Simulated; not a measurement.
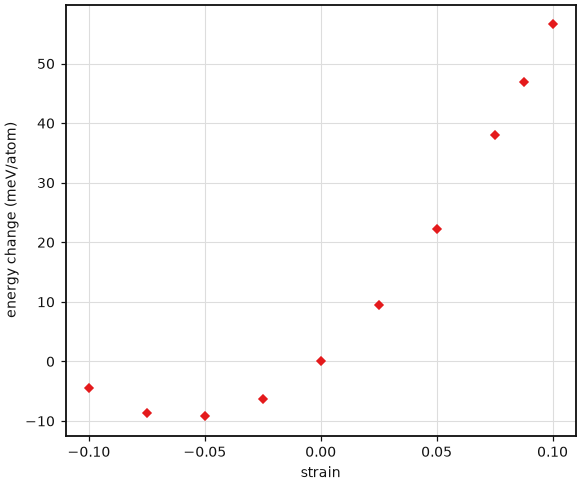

Method: homogeneous strain of a crystal along one Voigt pattern with engineering shear, fractional coordinates fixed, by plane-wave density functional theory with PAW datasets, free energies less that of the undisturbed cell; scalar-relativistic. Level: PBEsol, no spin polarisation.

wave cutoff 420 eV; k mesh 14×14×14; occupations Gaussian; smearing width 0.15 eV; k shift (0, 0, 0) (mesh steps); start as given; strain pattern (1, 0, 0, 0, 0, 0) (xx yy zz yz xz xy with engineering shear).

Structure:
```
CELL_PARAMETERS angstrom
0.00000 2.79420 2.79420
2.79420 0.00000 2.79420
2.79420 2.79420 0.00000
ATOMIC_POSITIONS crystal
Ca 0.00000 0.00000 0.00000
```

Caption: Energy change against strain for Ca, space group Fm-3m (No. 225).

The energy falls towards negative values, so the start isn't a stationary minimum along this path. The energy change is −4.43 meV/atom at strain −0.1000 and 56.64 meV/atom at 0.1000; the lowest computed point is at strain −0.0500 (−9.15 meV/atom). The slope of stress against strain at the start, which at zero pressure is the clamped-ion constant C11, is 19.2 GPa. The tensile stress at start is 1.16 GPa.

Note: reference crystal is not relaxed.

Timing: 10 of the runs behind this (PBEsol single point) needed 2.3 to 3.6 s of wall time each (median 2.6 s), on one thread of Arm Neoverse V1 or Intel Xeon 6975P-C (Granite Rapids). Launch command: `dft run input.yaml --threads 1 --pin off --max-ram 2560MiB --backend cpu --events-out ev --progress --plain --runs-dir out`. The hosts were shared, and the program was a development build.
